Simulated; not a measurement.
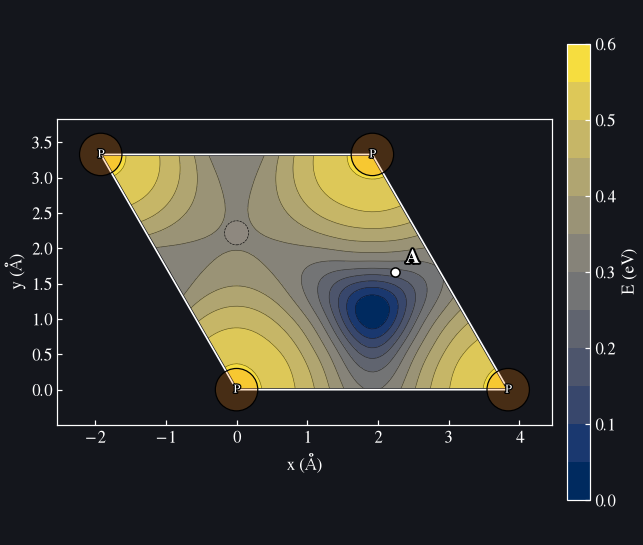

Mg on an AlP(111) slab cut from the F-43m phase, its upper half relaxed before the scan (16 atoms of substrate and one adsorbate in a 2 × 2 cell). 
- Mg is moved over the surface cell; relaxed at each place: the height of the adsorbate's atoms; substrate rigid; the origin of the map has the adsorbate above P9.
- Places are given modulo a cell vector. The map is drawn in real space over the plane of the surface.
- Grid: 6 × 6 points; 10 points were computed and 26 follow by symmetry.
- Places are given in fractions of the 1 × 1 surface cell.
- Energies are in eV, from the lowest grid point.
- Method: DFT LDA, scalar-relativistic, plane waves, PAW. Settings: cutoff 420 eV, k-mesh 6×6×1, gaussian smearing 0.05 eV, no spin polarisation.

Drawn: filled contours, labelled circles for the atoms of the top layer and small ones for the second layer, the outline of one cell of the plane, the point A. Between grid points the surface is interpolated.

Question: Is A at rest? If not, where is it pushed?

Answer: A, at (5/6, 3/6) of the cell vectors, is not a stationary point. The computed force is 0.46 eV/Å in the plane, pointing down in the picture (components −0.06 and −0.46 eV/Å).

PAW datasets: the set soft_1.

Time and hardware: the run behind this (17 atoms in its input) took 13 min of wall time on one thread of AMD EPYC 9R45 (Zen 5). The command was `dft run input.yaml --threads 1 --pin off --max-ram 3072MiB --backend cpu --events-out ev --progress --plain --runs-dir out`. The host was shared, and the program was a development build.
